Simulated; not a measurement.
# TaS2: geometry relaxation (part 2 of 2)

The same run, continued: TaS2 (P-3m1, 3 atoms in the cell); DFT PBE, spin-orbit coupling, plane waves, PAW; cutoff 420 eV, 12×12×6 k-mesh, Gaussian smearing of 0.05 eV. The structure derives from an entry of the Crystallography Open Database. It belongs to a series of runs on one base structure; here: volume × 1.040.

Geometry of the input (Å; fractional positions):
```
3.4014  0.0000  0.0000
-1.7007  2.9457  0.0000
0.0000  0.0000  6.9778
Ta 0.0000  0.0000  0.0000
S  0.3333  0.6667  0.2210
S  0.6667  0.3333  0.7790
```

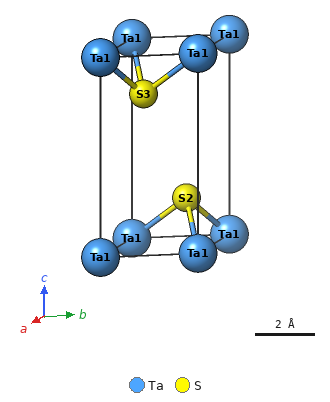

**Figure 1.** The geometry at step 1 of the log (ball-and-stick view of the cell of the calculation, seen slightly off an axis; atoms are numbered from 1 in the order of the input).

The program's output, continued
```
relax step   1: F+E_penalty+E_count = -11762.05338786 eV  Δ(F+E_penalty+E_count) = +0.000e0 eV  max|allowed force component| = 2.943e-1 eV/Å  Δτ_max = 0.0000 Å  P = -2.120 GPa  Ω = 69.915 Å³  fix = [volume]  reactions: volume -2.120 GPa  (15 SCF iters, accepted)
Basis set: ecut = 420 eV, 1367 PW (Γ), exchange–correlation on 48×48×96 points (8 copies of the dense FFT grid, shifted against one another)
Projection manifold: j_resolved (fully-relativistic pseudo-atomic orbitals)
Initial density: handed on by an earlier stage of this run
Starting moments: Σ|m| = 0.05 μB on 1 of 3 sites; this step starts from the density that it was given
Initial wavefunctions: those handed on with the density
iter 1 solved again at ethr=3.68e-5 eV; its pass at ethr=3.10e-3 eV (dr2=9.20e-3 eV) is discarded
SCF iter   1: F=—  HF=-11762.060590 eV  |F-HF|=—  |Δ(HF+E_count)|=         —  Δρ=2.60e-3  dr2=1.03e-2  dr2_m=4.94e-8  ethr=3.68e-5  |M|=5.07e-5 ∫|m|=1.40e-4 μB  |m|>n=0.0e0 m-floor=0.0e0 τ_xc=6.7e-11 mc-row=0.0e0  β_m=0.30  ⟨swp⟩=1.9  Hψ=16738  notcnv=0
preconditioner: auto → none  [metal: Δε(μ)=0.029 eV  Ē_g=8.657 eV  σ=0.050 eV  W_gap=0.32  n_scr=10 (ndim 8)  ℏωp=18.3 eV  f_vac=0.163  D(μ)=1.82/eV (n_scr^D=10)]
SCF iter   2: F=—  HF=-11762.059438 eV  |F-HF|=—  |Δ(HF+E_count)|=   1.15e-3  Δρ=1.52e-3  dr2=3.83e-3  dr2_m=2.76e-8  ethr=3.68e-5  |M|=4.43e-5 ∫|m|=9.64e-5 μB  |m|>n=0.0e0 m-floor=0.0e0 τ_xc=5.2e-10 mc-row=0.0e0  β_m=0.26  ⟨swp⟩=2.0  Hψ=5482  notcnv=0
SCF iter   3: F=—  HF=-11762.058825 eV  |F-HF|=—  |Δ(HF+E_count)|=   6.13e-4  Δρ=9.81e-4  dr2=4.64e-4  dr2_m=2.06e-8  ethr=1.53e-5  |M|=4.17e-5 ∫|m|=8.64e-5 μB  |m|>n=0.0e0 m-floor=0.0e0 τ_xc=3.9e-10 mc-row=0.0e0  β_m=0.44  ⟨swp⟩=2.0  Hψ=4148  notcnv=0
SCF iter   4: F=—  HF=-11762.058775 eV  |F-HF|=—  |Δ(HF+E_count)|=   5.01e-5  Δρ=1.97e-4  dr2=1.75e-5  dr2_m=2.09e-9  ethr=1.85e-6  |M|=2.68e-5 ∫|m|=4.16e-5 μB  |m|>n=0.0e0 m-floor=0.0e0 τ_xc=1.3e-10 mc-row=0.0e0  β_m=0.57  ⟨swp⟩=2.2  Hψ=4990  notcnv=0
SCF iter   5: F=—  HF=-11762.058777 eV  |F-HF|=—  |Δ(HF+E_count)|=   2.16e-6  Δρ=2.93e-5  dr2=9.94e-7  dr2_m=1.92e-10  ethr=6.99e-8  |M|=1.80e-5 ∫|m|=2.36e-5 μB  |m|>n=0.0e0 m-floor=0.0e0 τ_xc=3.0e-11 mc-row=0.0e0  β_m=0.64  ⟨swp⟩=2.3  Hψ=4760  notcnv=0
SCF iter   6: F=-11762.058777 eV  HF=-11762.058777 eV  |F-HF|=3.91e-8  |Δ(HF+E_count)|=   3.08e-9  Δρ=7.73e-6  dr2=5.66e-8  dr2_m=4.02e-11  ethr=1.20e-9  |M|=1.25e-5 ∫|m|=1.63e-5 μB  |m|>n=0.0e0 m-floor=0.0e0 τ_xc=3.2e-12 mc-row=0.0e0  ⟨swp⟩=11.7  Hψ=25187  notcnv=0
the starting moments were not kept: the SCF closed with an absolute magnetisation of 1.6e-5 μB, where they sum to 0.05 μB in size (1 site). That is at most 0.1 of that sum. Measured as dr2_m measures the in/out step, that magnetisation stands 3.8e-11 eV from none, at or under the dr2_threshold of 3.0e-7 eV: it is no larger than a step whose dr2_m would equal this threshold.
SCF 2 converged in 6 iterations: F = -11762.058777 eV  dr2 = 5.66e-8
relax step   2: F+E_penalty+E_count = -11762.05877730 eV  Δ(F+E_penalty+E_count) = -5.389e-3 eV  max|allowed force component| = 2.221e-1 eV/Å  Δτ_max = 0.0419 Å  P = +0.762 GPa  Ω = 69.915 Å³  energy of the carried Pulay correction = -4.327e-18 eV  fix = [volume]  reactions: volume +0.762 GPa  (6 SCF iters, dr2 threshold 3.00e-7 eV, accepted)
Projection manifold: j_resolved (fully-relativistic pseudo-atomic orbitals)
iter 1 solved again at ethr=8.88e-7 eV; its pass at ethr=3.10e-3 eV (dr2=2.22e-4 eV) is discarded
SCF iter   1: F=—  HF=-11762.062256 eV  |F-HF|=—  |Δ(HF+E_count)|=         —  Δρ=6.14e-4  dr2=2.26e-4  dr2_m=5.53e-9  ethr=8.88e-7  |M|=2.09e-5 ∫|m|=4.51e-5 μB  |m|>n=0.0e0 m-floor=0.0e0 τ_xc=7.3e-11 mc-row=0.0e0  β_m=0.30  ⟨swp⟩=3.0  Hψ=17483  notcnv=0
preconditioner: auto → none  [metal: Δε(μ)=0.038 eV  Ē_g=8.645 eV  σ=0.050 eV  W_gap=0.40  n_scr=10 (ndim 8)  ℏωp=18.3 eV  f_vac=0.160  D(μ)=1.81/eV (n_scr^D=10)]
SCF iter   2: F=—  HF=-11762.062224 eV  |F-HF|=—  |Δ(HF+E_count)|=   3.21e-5  Δρ=3.92e-4  dr2=8.42e-5  dr2_m=3.07e-9  ethr=8.88e-7  |M|=1.86e-5 ∫|m|=3.66e-5 μB  |m|>n=0.0e0 m-floor=0.0e0 τ_xc=6.2e-11 mc-row=0.0e0  β_m=0.39  ⟨swp⟩=1.8  Hψ=3784  notcnv=0
SCF iter   3: F=—  HF=-11762.062217 eV  |F-HF|=—  |Δ(HF+E_count)|=   7.52e-6  Δρ=2.53e-4  dr2=4.40e-5  dr2_m=1.41e-9  ethr=3.37e-7  |M|=1.58e-5 ∫|m|=2.77e-5 μB  |m|>n=0.0e0 m-floor=0.0e0 τ_xc=4.4e-11 mc-row=0.0e0  β_m=0.44  ⟨swp⟩=2.1  Hψ=4596  notcnv=0
SCF iter   4: F=—  HF=-11762.062213 eV  |F-HF|=—  |Δ(HF+E_count)|=   4.00e-6  Δρ=5.53e-5  dr2=9.41e-7  dr2_m=1.92e-10  ethr=1.76e-7  |M|=1.13e-5 ∫|m|=1.59e-5 μB  |m|>n=0.0e0 m-floor=0.0e0 τ_xc=1.8e-11 mc-row=0.0e0  β_m=0.58  ⟨swp⟩=2.5  Hψ=5096  notcnv=0
SCF iter   5: F=-11762.062213 eV  HF=-11762.062213 eV  |F-HF|=2.36e-8  |Δ(HF+E_count)|=   1.49e-7  Δρ=8.39e-6  dr2=4.97e-8  dr2_m=2.48e-11  ethr=1.20e-9  |M|=7.27e-6 ∫|m|=9.72e-6 μB  |m|>n=0.0e0 m-floor=0.0e0 τ_xc=1.4e-12 mc-row=0.0e0  ⟨swp⟩=11.3  Hψ=25492  notcnv=0
the starting moments were not kept: the SCF closed with an absolute magnetisation of 9.7e-6 μB, where they sum to 0.05 μB in size (1 site). That is at most 0.1 of that sum. Measured as dr2_m measures the in/out step, that magnetisation stands 1.4e-11 eV from none, at or under the dr2_threshold of 3.0e-7 eV: it is no larger than a step whose dr2_m would equal this threshold.
SCF 3 converged in 5 iterations: F = -11762.062213 eV  dr2 = 4.97e-8
relax step   3: F+E_penalty+E_count = -11762.06221274 eV  Δ(F+E_penalty+E_count) = -3.435e-3 eV  max|allowed force component| = 6.897e-3 eV/Å  Δτ_max = 0.0127 Å  P = -0.142 GPa  Ω = 69.915 Å³  energy of the carried Pulay correction = -7.211e-18 eV  fix = [volume]  reactions: volume -0.142 GPa  (5 SCF iters, dr2 threshold 3.00e-7 eV, accepted)
Projection manifold: j_resolved (fully-relativistic pseudo-atomic orbitals)
Initial wavefunctions: pseudopotential atomic-orbital guess (no wavefunctions were taken with the density)
iter 1 solved again at ethr=8.21e-7 eV; its pass at ethr=3.10e-3 eV (dr2=2.05e-4 eV) is discarded
SCF iter   1: F=—  HF=-11762.062013 eV  |F-HF|=—  |Δ(HF+E_count)|=         —  Δρ=8.16e-5  dr2=1.65e-7  dr2_m=3.45e-11  ethr=8.21e-7  |M|=2.68e-6 ∫|m|=6.90e-6 μB  |m|>n=0.0e0 m-floor=0.0e0 τ_xc=5.2e-12 mc-row=0.0e0  β_m=0.30  ⟨swp⟩=3.2  Hψ=27418  notcnv=0
eigensolver tolerance schedule: the retry pair's looser diagonalisation over-reported the residual by 1240.94 of it (diagonalisation noise at 0.49 of the residual, at the tolerance the schedule requests for it); recorded, not acted on — ethr = c·dr2/N_el stays at c = 1.0e-1
preconditioner: auto → none  [metal: Δε(μ)=0.037 eV  Ē_g=8.642 eV  σ=0.050 eV  W_gap=0.39  n_scr=10 (ndim 8)  ℏωp=18.3 eV  f_vac=0.160  D(μ)=1.81/eV (n_scr^D=10)]
SCF iter   2: F=—  HF=-11762.062106 eV  |F-HF|=—  |Δ(HF+E_count)|=   9.25e-5  Δρ=5.71e-5  dr2=7.00e-8  dr2_m=1.50e-11  ethr=6.61e-10  |M|=5.97e-6 ∫|m|=7.97e-6 μB  |m|>n=0.0e0 m-floor=0.0e0 τ_xc=3.3e-12 mc-row=0.0e0  β_m=0.46  ⟨swp⟩=3.2  Hψ=7302  notcnv=0
SCF iter   3: F=—  HF=-11762.062178 eV  |F-HF|=—  |Δ(HF+E_count)|=   7.20e-5  Δρ=2.59e-5  dr2=9.00e-8  dr2_m=6.13e-12  ethr=2.80e-10  |M|=4.61e-6 ∫|m|=6.19e-6 μB  |m|>n=0.0e0 m-floor=0.0e0 τ_xc=1.7e-12 mc-row=0.0e0  β_m=0.40  ⟨swp⟩=2.0  Hψ=5028  notcnv=0
SCF iter   4: F=—  HF=-11762.062194 eV  |F-HF|=—  |Δ(HF+E_count)|=   1.58e-5  Δρ=8.25e-6  dr2=1.35e-9  dr2_m=2.78e-12  ethr=2.80e-10  |M|=3.72e-6 ∫|m|=4.99e-6 μB  |m|>n=0.0e0 m-floor=0.0e0 τ_xc=1.1e-12 mc-row=0.0e0  β_m=0.43  ⟨swp⟩=2.0  Hψ=4724  notcnv=0
SCF iter   5: F=-11762.062227 eV  HF=-11762.062227 eV  |F-HF|=3.08e-9  |Δ(HF+E_count)|=   3.28e-5  Δρ=7.31e-7  dr2=4.54e-10  dr2_m=1.13e-12  ethr=2.40e-12  |M|=2.72e-6 ∫|m|=3.64e-6 μB  |m|>n=0.0e0 m-floor=0.0e0 τ_xc=1.3e-13 mc-row=0.0e0  ⟨swp⟩=11.4  Hψ=23906  notcnv=0
the starting moments were not kept: the SCF closed with an absolute magnetisation of 3.6e-6 μB, where they sum to 0.05 μB in size (1 site). That is at most 0.1 of that sum. Measured as dr2_m measures the in/out step, that magnetisation stands 1.7e-12 eV from none, at or under the dr2_threshold of 6.0e-10 eV: it is no larger than a step whose dr2_m would equal this threshold.
SCF 4 converged in 5 iterations: F = -11762.062227 eV  dr2 = 4.54e-10
relax step   4: F+E_penalty+E_count = -11762.06222659 eV  Δ(F+E_penalty+E_count) = -1.385e-5 eV  max|allowed force component| = 6.906e-3 eV/Å  Δτ_max = 0.0000 Å  P = -0.142 GPa  Ω = 69.915 Å³  fix = [volume]  reactions: volume -0.142 GPa  stress off target by 4.71e-3 GPa on what of the cell is left free  SCF on the basis re-selected at this cell (its energy is not comparable with the rows above)  (5 SCF iters)
basis re-selected at this cell: Δ(F+E_penalty+E_count) = -1.385e-5 eV, ΔP = +0.001 GPa vs the last step (what re-selecting the basis moved, of the pressure what is left beyond the Pulay correction that the steps carried, after the strain that the cell walked since its last selection, with what the two solves' SCF thresholds leave and, on support functions, any second-order correction that the steps lacked; it is no measure of the basis error at this ecutwfc). This SCF's stress stands 4.71e-3 GPa from its target on what of the cell is left free (relax.cell.stress_tol is 1.00e-1 GPa) and its largest allowed force component is 6.91e-3 eV/Å (relax.f_tol is 1.00e-2 eV/Å): within both
SCF converged after 5 iterations
Magnetization: |M| = 0.0000 μB,  M = (-0.0000, +0.0000, -0.0000) μB
Absolute magnetization: 0.0000 μB (∫|m|, with the PAW one-centre terms)
  site 0: m = (-0.0000, +0.0000, -0.0000) μB, |m| = 0.0000 μB  (R = 1.02 Å)
  site 1: m = (-0.0000, -0.0000, +0.0000) μB, |m| = 0.0000 μB  (R = 1.02 Å)
  site 2: m = (+0.0000, +0.0000, +0.0000) μB, |m| = 0.0000 μB  (R = 1.02 Å)
Free energy (F): -11762.062227 eV
Harris-Foulkes:  -11762.062227 eV  (|F-HF|=3.08e-9)
Internal energy: -11762.059969 eV  (E = F + TS)
E sigma→0 (E₀):  -11762.061098 eV
Entropy (-TS):   -0.002258 eV (-0.753 meV/atom)
Fermi energy:    7.835971 eV
--- Per-component energies (eV) ---
  E_band       = -258.353390
  E_kinetic    = 578.456221
  E_local      = -2055.105113  (includes V_loc(G=0)·N_el)
  E_nonlocal   = 67.593642
  E_hartree    = 825.786306
  E_xc         = -412.273440
  E_vxc        = -378.552191  (∫ρ·V_xc dr)
  E_paw        = -9616.499553  (= ΣΔE_a)
  E_vpaw       = -122.318115  (= ΣTr[D̂ρ^β])
  E_aug_tail   = 0.000145  (compensation charges beyond the density's cutoff)
  E_ewald      = -1150.018177
  E_smearing   = -0.002258  (= −TS)
  E_closure    = 0.000000  (closes the sum)
  Σ components = -11762.062227   (vs F -11762.062227, Δ=0.00e0)
--- Forces (eV/Å), atoms counted from 1 ---
  atom   1  Ta     0.00000000     0.00000000     0.00000000
  atom   2  S     -0.00000000     0.00000000    -0.00690643
  atom   3  S      0.00000000    -0.00000000     0.00690643
  max |Σ_I F_I| component: 1.16e-18 eV/Å
--- Stress (GPa, compression-positive) ---
       -0.144065       0.000000      -0.000000
        0.000000      -0.144065      -0.000000
        0.000000      -0.000000      -0.136999
  P = ⅓ Tr σ = -0.1417 GPa (-1.417 kbar)
--- Band table (eV; the first three rows and the last of 100) ---
  k-point 0: bands = ["-60.9380", "-60.9380", "-33.8068", "-33.8068", "-25.0941", "-25.0941", "-25.0554", "-25.0554", "-6.8856", "-6.8856", "-5.3895", "-5.3895", "1.4969", "1.4969", "3.9020", "3.9020", "3.9933", "3.9933", "5.5467", "5.5467", "6.9429", "6.9429", "7.0739", "7.0739", "7.7679", "7.7679", "7.9152", "7.9152", "8.1784", "8.1784", "11.7240", "11.7240", "11.7626", "11.7626"]
  k-point 1: bands = ["-60.9380", "-60.9380", "-33.8068", "-33.8068", "-25.0941", "-25.0941", "-25.0554", "-25.0554", "-6.8780", "-6.8780", "-5.4042", "-5.4042", "1.5595", "1.5595", "3.9025", "3.9025", "3.9939", "3.9939", "5.3570", "5.3570", "6.9388", "6.9388", "7.0708", "7.0708", "7.8109", "7.8109", "7.9146", "7.9146", "8.2769", "8.2769", "11.7352", "11.7352", "11.7747", "11.7747"]
  k-point 2: bands = ["-60.9380", "-60.9380", "-33.8068", "-33.8068", "-25.0941", "-25.0941", "-25.0554", "-25.0554", "-6.8625", "-6.8625", "-5.4340", "-5.4340", "1.6950", "1.6950", "3.9037", "3.9037", "3.9952", "3.9952", "5.0111", "5.0111", "6.9316", "6.9316", "7.0645", "7.0645", "7.8489", "7.8489", "7.9135", "7.9135", "8.4718", "8.4718", "11.7577", "11.7577", "11.7985", "11.7985"]
  k-point 99: bands = ["-60.9253", "-60.9253", "-33.8624", "-33.8624", "-25.2907", "-25.2907", "-25.1185", "-25.1185", "-5.0307", "-5.0307", "-4.9344", "-4.9344", "2.4167", "2.4167", "2.4826", "2.4826", "2.6659", "2.6659", "4.1685", "4.1685", "4.2342", "4.2342", "4.3725", "4.3725", "9.0960", "9.0960", "9.2072", "9.2072", "9.5135", "9.5135", "12.3072", "12.3072", "12.3445", "12.3445"]
--- Relaxed structure (3 steps of the walk, 3 accepted, 1 SCFs on fresh bases) ---
  F+E_penalty+E_count = -11762.06222659 eV   max|allowed force component| = 6.906e-3 eV/Å   (the final SCF, on the basis selected at the relaxed cell)
  cell:  # Å, volume = 69.9145 Å³
    - [3.380679344425593, 2.8691708706149407e-11, -9.3289693364423e-33]
    - [-1.6903396722376443, 2.9277541943075396, 3.195552952567422e-33]
    - [-1.9138052134252365e-32, -3.4796458425913395e-33, 7.063643745736936]
  atoms:
    - { symbol: Ta, position: [1.2942452156387932e-34, -4.3133371622468183e-35, -6.588873714519077e-83] }
    - { symbol: S, position: [0.33333333333333326, 0.6666666666666665, 0.21682607327998057] }
    - { symbol: S, position: [0.6666666666666666, 0.33333333333333326, 0.7831739267200196] }
--- Löwdin populations: 3 sites ---
  site symbol       q [e]
     0     Ta     12.3754
     1      S      6.2106
     2      S      6.2106
  spilling = 0.008139 (of n_electrons = 25.000000)
```

File populations.tsv
```
# site	symbol	l	j	q
# orbitals = lowdin
# n_electrons = 25.000000
# spilling = 0.008139
0	Ta	0_5S	0.5	1.974191
0	Ta	0_6S	0.5	0.608505
0	Ta	1_5P	0.5	1.999082
0	Ta	1_5P	1.5	3.997658
0	Ta	2_5D	1.5	1.611874
0	Ta	2_5D	2.5	2.184076
1	S	0_3S	0.5	1.772414
1	S	1_3P	0.5	1.497212
1	S	1_3P	1.5	2.940945
2	S	0_3S	0.5	1.772414
2	S	1_3P	0.5	1.497212
2	S	1_3P	1.5	2.940945
```

Trajectory as extended XYZ (Å, eV, eV/Å), 4 frames, from step=1 to step=4
```
3
Lattice="3.4014 0.0000 0.0000 -1.7007 2.9457 0.0000 0.0000 0.0000 6.9779" Properties=species:S:1:pos:R:3:forces:R:3 step=1 energy=-11762.05339 pressure_GPa=-2.12
Ta    0.0000    0.0000    0.0000    0.0000   0.0000   0.0000
S     0.0000    1.9638    1.5422    0.0000   0.0000  -0.2943
S     1.7007    0.9819    5.4357    0.0000   0.0000   0.2943
3
Lattice="3.3856 0.0000 0.0000 -1.6928 2.9320 0.0000 0.0000 0.0000 7.0430" Properties=species:S:1:pos:R:3:forces:R:3 step=2 energy=-11762.05878 pressure_GPa=0.76
Ta    0.0000    0.0000    0.0000    0.0000   0.0000   0.0000
S     0.0000    1.9547    1.5143    0.0000   0.0000   0.2221
S     1.6928    0.9773    5.5287    0.0000   0.0000  -0.2221
3
Lattice="3.3807 0.0000 0.0000 -1.6903 2.9278 0.0000 0.0000 0.0000 7.0636" Properties=species:S:1:pos:R:3:forces:R:3 step=3 energy=-11762.06221 pressure_GPa=-0.14
Ta    0.0000    0.0000    0.0000    0.0000   0.0000   0.0000
S     0.0000    1.9518    1.5316    0.0000   0.0000  -0.0069
S     1.6903    0.9759    5.5321    0.0000   0.0000   0.0069
3
Lattice="3.3807 0.0000 0.0000 -1.6903 2.9278 0.0000 0.0000 0.0000 7.0636" Properties=species:S:1:pos:R:3:forces:R:3 step=4 energy=-11762.06223 pressure_GPa=-0.14
Ta    0.0000    0.0000    0.0000    0.0000   0.0000   0.0000
S     0.0000    1.9518    1.5316    0.0000   0.0000  -0.0069
S     1.6903    0.9759    5.5321    0.0000   0.0000   0.0069
```

Key numbers

- outcome: converged
- space group (tolerance 0.01 Å): P-3m1 (164)
- electrons treated: 25
- free energy: −11762.0622 eV
- Fermi energy: 7.836 eV
- gap on the k-point mesh: none (metallic)
- net moment of the cell: 0.00 μB
- integrated absolute moment: 0.00 μB
- pressure: −0.14 GPa
- final volume: 69.91 Å³
- largest force (length of the vector) at the end: 0.007 eV/Å
- final cell: a = 3.381 Å, b = 3.381 Å, c = 7.064 Å, α = 90.00°, β = 90.00°, γ = 120.00°
- hardware: 4 threads of Arm Neoverse V1, 24 GiB of memory available, shared host
- wall time: 100 s (CPU time 6.6 min)
- peak memory: 0.85 GiB

Remarks

Warnings of the run: starting moments were lost or changed.
